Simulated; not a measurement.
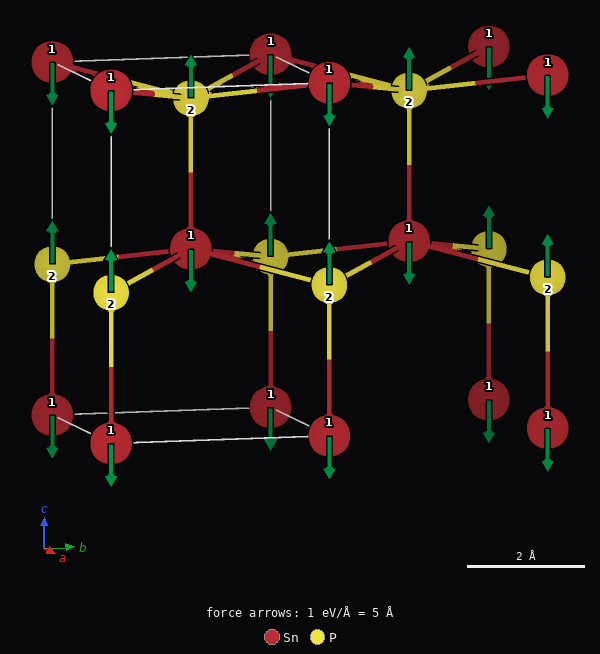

A changed version of a symmetric starting cell of SnP (made from another compound by putting Sn in place of Ge), with the computed forces as green arrows. Besides, all lengths are scaled by +4.2 % (volume +13.1 %). A ball-and-stick model of the conventional cell (2 times the calculation's cell), repeated 1 × 2 × 1 with one cell outlined, seen slightly off an axis. Lengths and directions refer to the drawn axes.

Method: DFT PBE, scalar-relativistic, plane waves, PAW. Settings: plane-wave cutoff 420 eV; k-point mesh 16 × 16 × 16; occupations gaussian; smearing width 0.1 eV; no spin polarisation.

**Where do the forces point?**

The atoms keep their fractional coordinates. No relaxation follows. The starting cell wasn't computed here and needn't be at equilibrium, so pressure and forces aren't due to the change alone. Near-neighbour distances before and after: P–Sn 2.666 → 2.778 Å, P–Sn 2.503 → 2.608 Å. The space group stays I4mm (No. 107). The pressure is −0.2 GPa (not all of it need come from the change, since the unchanged cell can be under pressure at this level too). The principal stresses (compression positive) are 1.0 GPa along c and −0.8 GPa across it. The largest forces, 0.16 eV/Å, act on Sn1 and P2; on Sn1 it points along −c.

The PBE single point behind this (2 atoms in its input) took 13 s of wall time on one thread (processor not recorded). Launch command: `dft run input.yaml --threads 1 --pin off --max-ram 1331MiB --backend cpu --events-out ev --progress --plain --runs-dir out`. The program was a development build.
